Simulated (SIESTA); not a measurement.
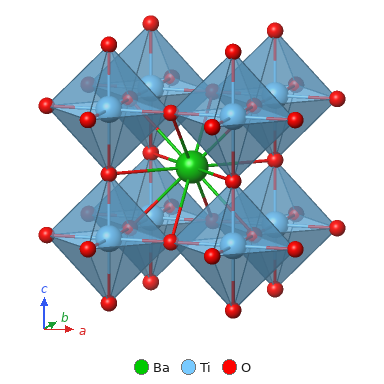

System: BaTiO₃, space group Pm-3m (No. 221). The picture shows the conventional cell.

Starting cell:
```
Ba Ti O
1.0
     4.00600    0.00000    0.00000
     0.00000    4.00600    0.00000
     0.00000    0.00000    4.00600
Ba Ti O
1 1 3
Direct
  0.50000 0.50000 0.50000
  0.00000 0.00000 0.00000
  0.00000 0.00000 0.50000
  0.00000 0.50000 0.00000
  0.50000 0.00000 0.00000
```

Calculation (SIESTA 5.4.2): DFT in numerical atomic orbitals with pseudopotentials, no spin polarisation; energies at scaled volumes of the given cell, shape and fractions fixed, counted from the fit's minimum, third-order Birch-Murnaghan fit. Level: LDA.

| setting | value |
| --- | --- |
| k mesh | 5×5×5 |
| occupations | Fermi–Dirac |
| smearing width | 0.05 eV |
| potentials | PseudoDojo 0.4 standard, converted to PSML, two zetas on semicore shells |
| program settings | basis DZP, mesh cutoff 800 Ry |

What does the calculation give for the energy against volume? The volume takes the values 12.09, 12.34, 12.60, 12.86, 13.11, 13.37, 13.63 Å³/atom.

A third-order Birch–Murnaghan fit gives V0 = 12.36 Å³/atom, B0 = 197 GPa and B′ = 4.9. The energy is 3.81 meV/atom at volume 12.09 Å³/atom and 66.54 meV/atom at 13.63 Å³/atom; the lowest computed point is at volume 12.34 Å³/atom (0.03 meV/atom), in a single well.

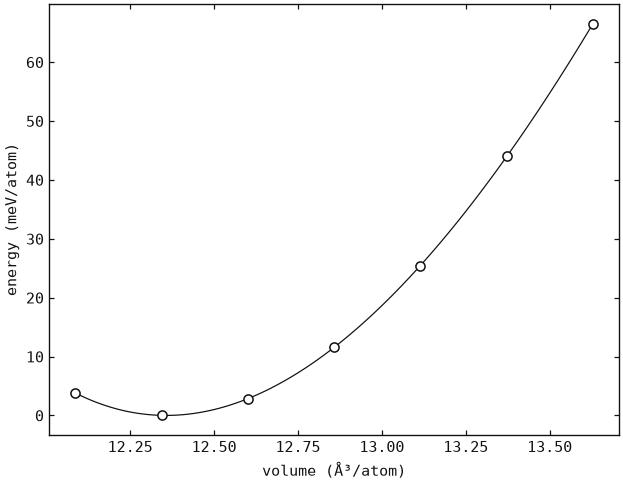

Keep in mind: mulliken charges mean little with such far-reaching orbitals.

Cost: a run of the LDA equation of state behind this (5 atoms in its input) took 11 min on one thread of Arm Neoverse V2. The host was shared with other jobs.
